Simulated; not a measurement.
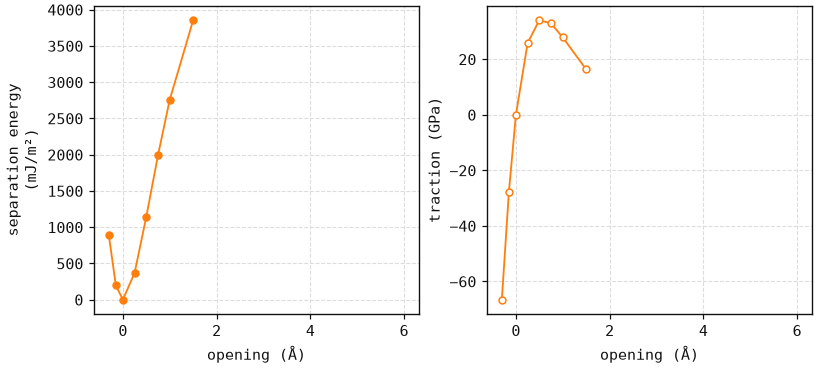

Plotted: separation energy and traction against opening for SiNi₃, space group Pm-3m (No. 221).

Structure:
```
CELL_PARAMETERS angstrom
0.00000 -3.50626 0.00000
0.00000 0.00000 -3.50626
10.51878 0.00000 0.00000
ATOMIC_POSITIONS crystal
Si 0.00000 0.00000 0.24998
Si 0.00000 0.00000 0.58332
Si 0.00000 0.00000 0.91665
Ni 0.50000 0.50000 0.91665
Ni 0.50000 0.50000 0.24998
Ni 0.50000 0.50000 0.58332
Ni 0.00000 0.50000 0.08332
Ni 0.00000 0.50000 0.41665
Ni 0.00000 0.50000 0.74998
Ni 0.50000 0.00000 0.08332
Ni 0.50000 0.00000 0.41665
Ni 0.50000 0.00000 0.74998
```

How it was computed, with an electronic-structure code: rigid opening of a crystal across a plane by lengthening cell vector c along the normal, one cut a cell, unrelaxed, by plane-wave density functional theory with PAW datasets, free energies less that of the undisturbed cell; scalar-relativistic. Level: PBE, no spin polarisation.

```
          setting                          value
      wave cutoff                         420 eV
           k mesh                        13×13×5
      occupations                       Gaussian
   smearing width                        0.15 eV
          k shift         (0, 0, 0) (mesh steps)
            start                        relaxed
height of the cut  0 (fraction of cell vector c)
```

The points at opening 2.00 Å, 3.00 Å, 4.50 Å and 6.00 Å are left out of the plot. What values does the calculation give there?

```json
{"opening (Å)": "2.00", "separation energy (mJ/m²)": "4449.3", "traction (GPa)": "8"}
{"opening (Å)": "3.00", "separation energy (mJ/m²)": "4842.8", "traction (GPa)": "1"}
{"opening (Å)": "4.50", "separation energy (mJ/m²)": "4909.5", "traction (GPa)": "0"}
{"opening (Å)": "6.00", "separation energy (mJ/m²)": "4914.8", "traction (GPa)": "0"}
```

Note: no spin polarisation, a magnetic state may lie lower.

Cost: 12 of the runs behind this (PBE single point; inputs of 12 atoms) needed 18 to 57 s of wall time each (median 31 s), on 2 threads of Intel Xeon 6975P-C (Granite Rapids). Launch command: `dft run input.yaml --threads 2 --pin off --max-ram 5120MiB --backend cpu --events-out ev --progress --plain --runs-dir out`. The hosts were shared, and the program was a development build.
